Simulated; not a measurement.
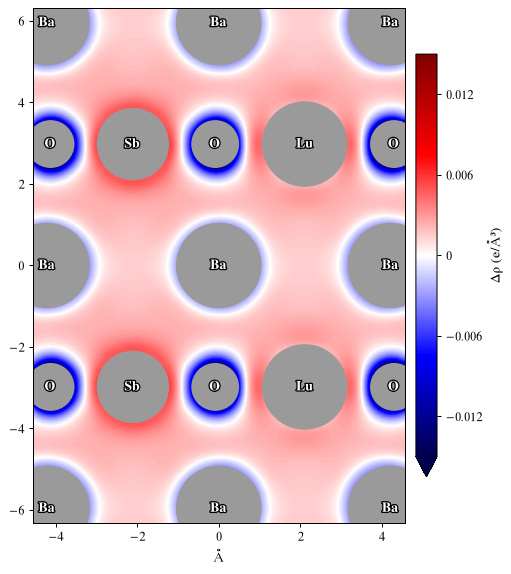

Ba2LuSbO6: difference of two self-consistent densities at the same geometry, ρ(PBEsol) − ρ(PBE), on the (011) plane of the conventional cell. Grey discs cover the cores, where the PAW densities can't be compared. Cores are masked to 1.0 Å (Ba), 1.0 Å (Lu), 0.9 Å (Sb) and 0.6 Å (O).

Space group Fm-3m. Spin-orbit coupling, left out here, splits and shifts the levels of such heavy elements, by tenths of an eV up to several eV. The cell comes from a database of computed structures, not from a measurement.

Both runs: unnamed code, scalar-relativistic, plane waves and PAW, same cutoff, k-points and PAW files (made with PBE).

```xyz
40
Lattice="8.4270 0.0000 0.0000 0.0000 8.4270 0.0000 0.0000 0.0000 8.4270" Properties=species:S:1:pos:R:3 pbc="T T T"
Ba    6.3203    2.1068    2.1068
Ba    2.1068    6.3203    2.1068
Ba    2.1068    2.1068    6.3203
Ba    6.3203    6.3203    6.3203
Ba    2.1068    2.1068    2.1068
Ba    6.3203    6.3203    2.1068
Ba    6.3203    2.1068    6.3203
Ba    2.1068    6.3203    6.3203
Lu    4.2135    0.0000    0.0000
Lu    0.0000    4.2135    0.0000
Lu    0.0000    0.0000    4.2135
Lu    4.2135    4.2135    4.2135
Sb    0.0000    0.0000    0.0000
Sb    4.2135    4.2135    0.0000
Sb    4.2135    0.0000    4.2135
Sb    0.0000    4.2135    4.2135
O     4.2135    0.0000    2.1935
O     0.0000    4.2135    2.1935
O     0.0000    0.0000    6.4070
O     4.2135    4.2135    6.4070
O     0.0000    2.0200    0.0000
O     4.2135    6.2336    0.0000
O     4.2135    2.0200    4.2135
O     0.0000    6.2336    4.2135
O     2.0200    0.0000    0.0000
O     6.2336    4.2135    0.0000
O     6.2336    0.0000    4.2135
O     2.0200    4.2135    4.2135
O     0.0000    0.0000    2.0200
O     4.2135    4.2135    2.0200
O     4.2135    0.0000    6.2336
O     0.0000    4.2135    6.2336
O     4.2135    2.1935    0.0000
O     0.0000    6.4070    0.0000
O     0.0000    2.1935    4.2135
O     4.2135    6.4070    4.2135
O     6.4070    0.0000    0.0000
O     2.1935    4.2135    0.0000
O     2.1935    0.0000    4.2135
O     6.4070    4.2135    4.2135
```

Question: What differs between the two levels of theory?

Answer: Against PBE, and outside the masked cores, the largest gain lies at the edge of the masked core of Sb, and the largest loss lies at the edge of the masked core of O.
- Bader charges are Ba +1.54, Lu +2.13, Sb +2.85 and O −1.34 e with PBE and Ba +1.53, Lu +2.11, Sb +2.81 and O −1.33 e with PBEsol.
- At this volume the pressure is 1 GPa with PBE and −5 GPa with PBEsol.
- The gap on the mesh is 3.27 eV with PBE and 3.17 eV with PBEsol.

Run times: 38 s (PBEsol) and 42 s (base cell), on 2 threads of Intel(R) Xeon(R) Platinum 8375C CPU @ 2.90GHz (Ice Lake), with other jobs on the host.
